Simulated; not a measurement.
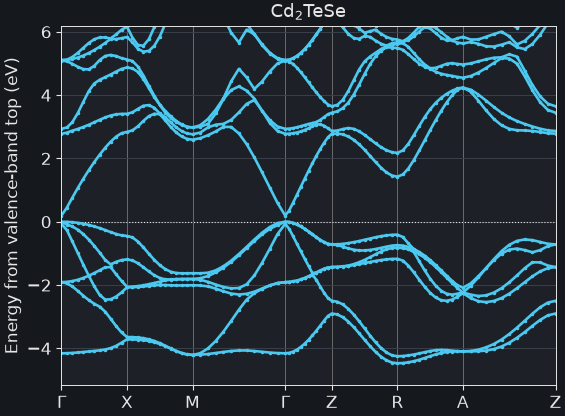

Describe the figure.

Band structure of Cd$_{2}$TeSe, space group P-4m2 (No. 115), 4 atoms in the cell (a = 4.500 Å, c = 6.326 Å (tetragonal axes)). LDA, all-electron LAPW, no spin polarisation, no spin-orbit coupling, 6×6×4 k mesh. Energies are counted from the top of the valence band. The path runs straight from each named point to the next.

The material is gapped. The gap along this path is 0.20 eV and direct: both edges lie at Γ. Two bands meet at the valence-band top at Γ: it is doubly degenerate (spin aside). The next level lies only 0.07 eV lower. The top valence band spans 2.1 eV and the lowest conduction band 4.0 eV. The direct gaps are 0.20 eV at Γ, 3.50 eV at Z and 1.83 eV at R.

Spin-orbit coupling is left out, which matters for Te and Se and can close so small a gap. LDA, GGA and most meta-GGA functionals understate gaps. The cell comes from a database of computed structures, and whether it is the stable form of this composition wasn't checked.

The LDA band structure behind this (4 atoms in its input) needed 72 s of wall time on 2 threads of Arm Neoverse V1, with a peak memory of 0.52 GiB. Launch command: `dft run input.yaml --threads 2 --pin off --max-ram 6144MiB --backend cpu --events-out ev --progress --plain --runs-dir out`. The host was shared, and the program was a development build.
